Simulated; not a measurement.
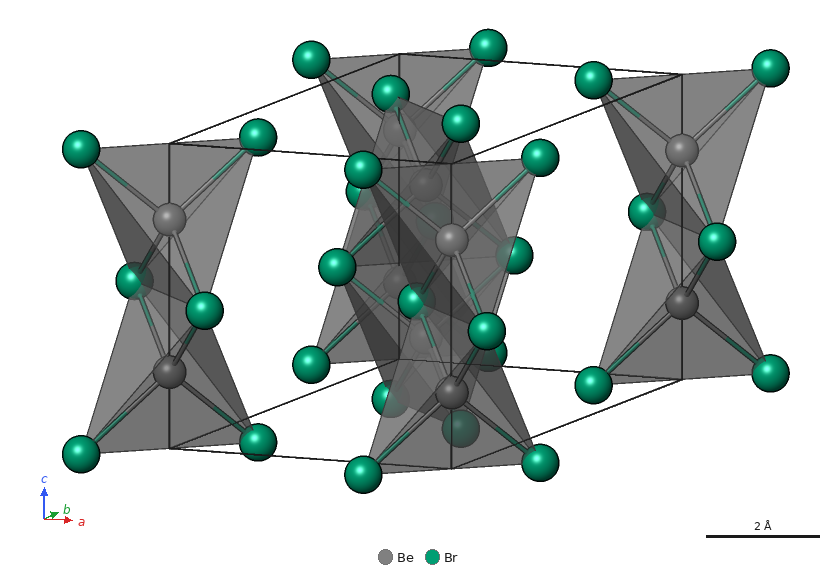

Shown here is a polyhedral view of the crystal, taken slightly off an axis. The frame is the conventional unit cell; atoms at its boundary are shown with their periodic copies. A few atoms beyond the faces are included.

BeBr2, space group Ibam (No. 72), a = 5.487 Å, b = 10.364 Å, c = 5.521 Å, α = 90.00°, β = 90.00°, γ = 90.00°. Starting structure: a structure based on an entry of the Crystallography Open Database. Earlier steps of the study, as a rule a relaxation of our own, may have changed the cell and positions, so they can lie some per cent off the listed ones. An electronic-structure calculation with the program was run on it.

This one geometry was computed with an electronic-structure code (DFT, plane waves, PAW) at three levels of theory: HSE06, r2SCAN and PBE.

How does the band gap change with the level of theory?

Answer. PBE: a gap of 5.34 eV, indirect; r2SCAN: a gap of 5.91 eV, indirect; HSE06: a gap of 6.54 eV, indirect.

Collect the results in a table.

Answer.
| level | cutoff (eV) | k-mesh of the run's cell | gap (eV) | pressure (GPa) |
| --- | --- | --- | --- | --- |
| HSE06 | 420 | 4×4×4 | 6.54 | 0.6 |
| r2SCAN | 500 | 6×6×6 | 5.91 | 0.6 |
| PBE | 420 | 6×6×6 | 5.34 | 1.4 |

Gaps are taken on the k-mesh, the band path or extra points of each run.

Wall time of the runs with 6 atoms in the input: PBE single point, 3.5 s; r2SCAN single point, 7.9 s; HSE06 single point, 91 s. They ran on 4 threads of Arm Neoverse V1. Launch command: `dft run input.yaml --threads 4 --pin off --max-ram 4608MiB --backend cpu --events-out ev --progress --plain --runs-dir out`. This isn't a like-for-like benchmark. The hosts were shared with other jobs. The program was a development build.
